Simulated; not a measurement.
Input

```
crystal:
  lattice:
    - [-8.2051404881, 2.7350468294, -5.4700936587]
    - [8.2051404881, -2.7350468294, -5.4700936587]
    - [-2.7350468294, -8.2051404881, 5.4700936587]
  atoms:
    - { symbol: Si, position: [0.575, 0.775, 0.1] }
    - { symbol: Si, position: [0.425, 0.725, 0.4] }
    - { symbol: Si, position: [0.125, 0.625, 1.0] }
    - { symbol: Si, position: [0.275, 0.675, 0.7] }
    - { symbol: Si, position: [0.975, 0.575, 0.3] }
    - { symbol: Si, position: [0.825, 0.525, 0.6] }
    - { symbol: Si, position: [0.675, 0.475, 0.9] }
    - { symbol: Si, position: [0.525, 0.425, 0.2] }
    - { symbol: Si, position: [0.225, 0.325, 0.8] }
    - { symbol: Si, position: [0.375, 0.375, 0.5] }
    - { symbol: Si, position: [0.075, 0.275, 0.1] }
    - { symbol: Si, position: [0.925, 0.225, 0.4] }
    - { symbol: Si, position: [0.775, 0.175, 0.7] }
    - { symbol: Si, position: [0.625, 0.125, 0.0] }
    - { symbol: Si, position: [0.475, 0.075, 0.3] }
    - { symbol: Si, position: [0.175, 0.975, 0.9] }
    - { symbol: Si, position: [0.325, 0.025, 0.6] }
    - { symbol: Si, position: [0.025, 0.925, 0.2] }
    - { symbol: Si, position: [0.725, 0.825, 0.8] }
    - { symbol: Si, position: [0.875, 0.875, 0.5] }
    - { symbol: Si, position: [0.5, 0.5, 0.0] }
    - { symbol: Si, position: [0.35, 0.45, 0.3] }
    - { symbol: Si, position: [0.05, 0.35, 0.9] }
    - { symbol: Si, position: [0.2, 0.4, 0.6] }
    - { symbol: Si, position: [0.9, 0.3, 0.2] }
    - { symbol: Si, position: [0.75, 0.25, 0.5] }
    - { symbol: Si, position: [0.6, 0.2, 0.8] }
    - { symbol: Si, position: [0.45, 0.15, 0.1] }
    - { symbol: Si, position: [0.15, 0.05, 0.7] }
    - { symbol: Si, position: [0.3, 0.1, 0.4] }
    - { symbol: Si, position: [1.0, 1.0, 1.0] }
    - { symbol: Si, position: [0.85, 0.95, 0.3] }
    - { symbol: Si, position: [0.7, 0.9, 0.6] }
    - { symbol: Si, position: [0.55, 0.85, 0.9] }
    - { symbol: Si, position: [0.4, 0.8, 0.2] }
    - { symbol: Si, position: [0.1, 0.7, 0.8] }
    - { symbol: Si, position: [0.25, 0.75, 0.5] }
    - { symbol: Si, position: [0.95, 0.65, 0.1] }
    - { symbol: Si, position: [0.65, 0.55, 0.7] }
    - { symbol: Si, position: [0.8, 0.6, 0.4] }
basis:
  ecutwfc: 420
  xc_grid: 2
kpoints:
  mp_grid: { grid: [2, 2, 2], shift: [0.0, 0.0, 0.0] }
hamiltonian:
  xc: pbe
scf:
  occupations: { method: gaussian, width: 0.01 }
output:
  forces: true
  stress: true
  eigenvalues: true
  write_density: true
  write_potential: true
  elf: true
  volumetric_format: npy
```

Launched as:

```sh
dft run input.yaml --threads 4 --pin off --max-ram 8192MiB --backend cpu --events-out ev --progress --plain --runs-dir out
```

Space group Fd-3m; a cell that goes back to a database of computed crystals (as listed there, or changed since), not necessarily the ambient phase.

Theory: DFT PBE, scalar-relativistic, plane waves, PAW.

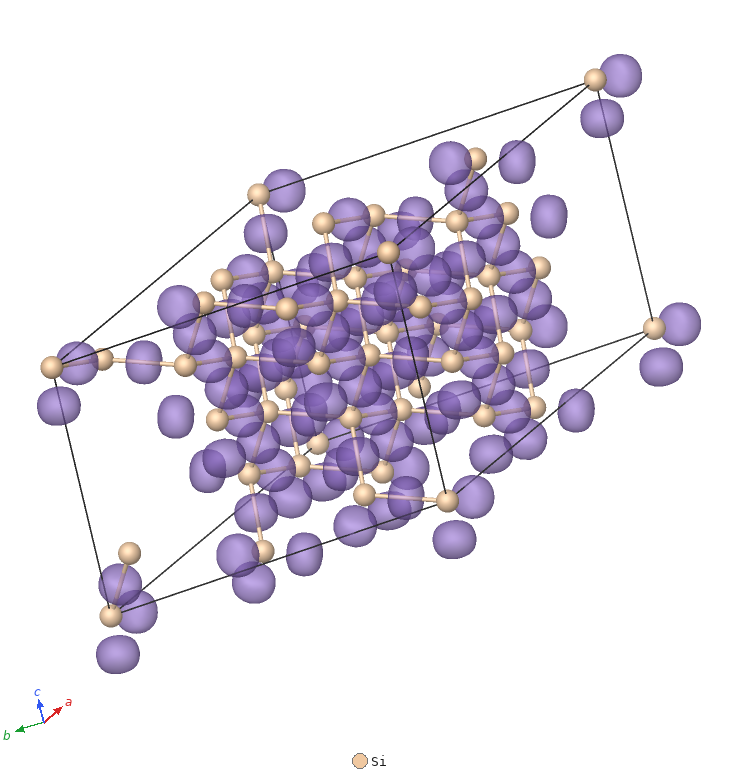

Si. Isosurface of the ELF at 0.85 (purple), seen at an oblique angle. Only the valence region is drawn (cores and ρ < 0.01 e/Å³ removed). Sticks mark near contacts.

Question: What do the ELF domains correspond to?

Answer: The surface consists of 80 regions between bonded Si–Si atoms (shared pairs), counted in one cell of 40 atoms. Regions shared between cells count once.

Values along some short contacts:
Si–Si (2.37 Å): the ELF peaks at about 0.95 between the atoms; a covalent bond.

Cost: a run of the PBE single point behind this (40 atoms in its input) needed 10 s on 4 threads of Arm Neoverse V1, with a peak memory of 2.4 GiB. The host was shared with other jobs. The program was a development build.
